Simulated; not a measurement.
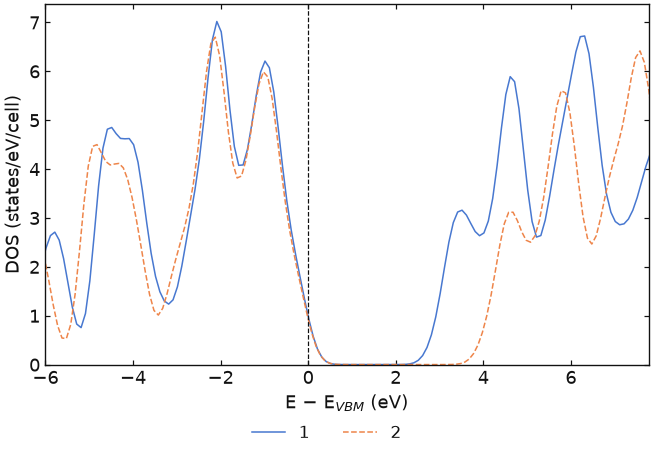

Total densities of states of SiS2, space group Ibam, 6 atoms in the primitive cell (a = 6.18 Å, b = 6.18 Å, c = 6.18 Å, α = 126.51°, β = 78.94°, γ = 126.64°), by two methods on the same cell. The DOS curves are built from the levels of the k mesh with Gaussians 0.55 eV wide, which also blur the band edges; ripples of that width can come from the mesh. Each is counted from its own valence-band top.

Which curve is which? The methods: HSE06, PBE.

Answer. 1 is PBE; 2 is HSE06. PBE gives a gap of 2.77 eV and HSE06 gives a gap of 3.89 eV.

Settings. PBE: built-in PAW, no spin polarisation, no spin-orbit coupling, 7×7×7 k mesh, 420 eV cutoff, Fermi-Dirac smearing of 0.05 eV. HSE06: built-in PAW, no spin polarisation, no spin-orbit coupling, 6×6×6 k mesh, 420 eV cutoff, Fermi-Dirac smearing of 0.05 eV.

Gaps are the smallest over all k points computed. HSE06: the k mesh misses the band edges, so the gap on the mesh is wider than the one along the path. HSE06: the PAW data sets were made with another functional. LDA, GGA and most meta-GGA functionals understate gaps.

Wall time of the runs with 6 atoms in the input: PBE band structure, 41 s on 2 threads of Intel Xeon at 2.5 GHz (Skylake/Cascade Lake); HSE06 band structure, 3.9 min on one NVIDIA H100 GPU, with 2 threads of AMD EPYC 7R13 (Zen 3). Each time covers all that its run computed. The hosts were shared with other jobs. The program was a development build.
